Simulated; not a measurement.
This input was run:

```yaml
crystal:
  lattice:
    - [4.78, 0.0, 0.0]
    - [-2.39, 4.1396014301, 0.0]
    - [0.0, 0.0, 6.564]
  atoms:
    - { symbol: Ta, position: [0.0, 0.5, 0.1666666667] }
    - { symbol: Ta, position: [0.5, 0.5, 0.8333333333] }
    - { symbol: Ta, position: [0.5, 0.0, 0.5] }
    - { symbol: Si, position: [0.3333, 0.16665, 0.1666666667] }
    - { symbol: Si, position: [0.16665, 0.83335, 0.8333333333] }
    - { symbol: Si, position: [0.83335, 0.6667, 0.5] }
    - { symbol: Si, position: [0.6667, 0.83335, 0.1666666667] }
    - { symbol: Si, position: [0.83335, 0.16665, 0.8333333333] }
    - { symbol: Si, position: [0.16665, 0.3333, 0.5] }
hamiltonian:
  xc: pbesol
  pseudopotentials: { kind: paw }
  hubbard: { sites: [{ species: Ta, l: d, u_eff: 3.0 }] }
kpoints:
  mp_grid: { grid: [7, 7, 4] }
scf:
  occupations: { method: fermi_dirac, width: 0.05 }
  n_extra_bands: 22
output:
  forces: true
  stress: true
  eigenvalues: true
  dos: { projected: true, de: 0.05, nscf_kmesh: { grid: [11, 11, 6] } }
  write_density: true
  write_potential: true
  elf: true
  volumetric_format: npy
```

System: TaSi₂, space group P6_222 (No. 180), 9 atoms in the cell.

Computed with an electronic-structure code: PBEsol, Ta d U = 3 eV, built-in PAW, no spin polarisation, no spin-orbit coupling, 7×7×4 k mesh in the self-consistent step, 420 eV cutoff, Fermi-Dirac smearing of 0.05 eV.

What will the density of states look like?

It is a metal. The density of states is about 4.2 per eV and cell at the Fermi level (mean within 0.1 eV) and changes fast nearby: within 0.3 eV it runs from 1.6 to 4.5 per eV and cell. By projected weight, the states within 0.3 eV of the Fermi level are Ta d (70 %) and Si p (25 %). The tallest peak in the window is at −2.1 eV; by projected weight it is Ta d (52 %) and Si p (44 %).

The density of states comes from the program's own step for it, whose mesh and broadening can differ from those of the self-consistent step. The cell's inner coordinates are idealised or old. U without spin polarisation on a metal has little footing. The U is typed as a test and isn't derived for this compound. Spin-orbit coupling is left out, which matters for Ta. The PAW data sets were made with another functional.

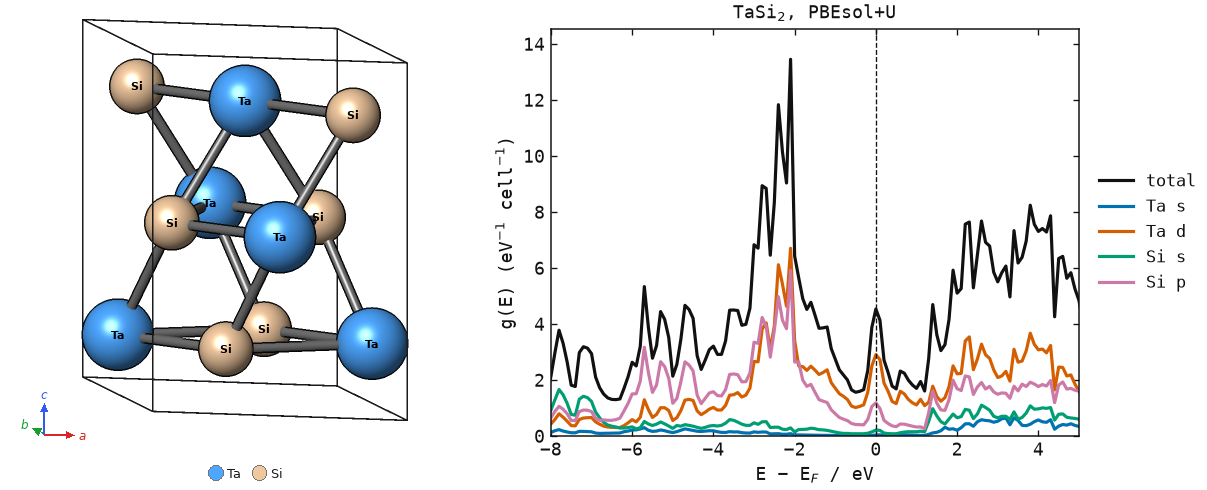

Density of states, beside the structure. Energies are counted from the Fermi level. The partial curves are projected on Löwdin-orthogonalised atomic shells.

Timing: the run behind this (9 atoms in its input) needed 20 s of wall time on 4 threads of Arm Neoverse V1, with a peak memory of 0.84 GiB. Command: `dft run input.yaml --threads 4 --pin off --max-ram 11264MiB --backend cpu --events-out ev --progress --plain --runs-dir out`. The host was shared with other jobs. The program was a development build.
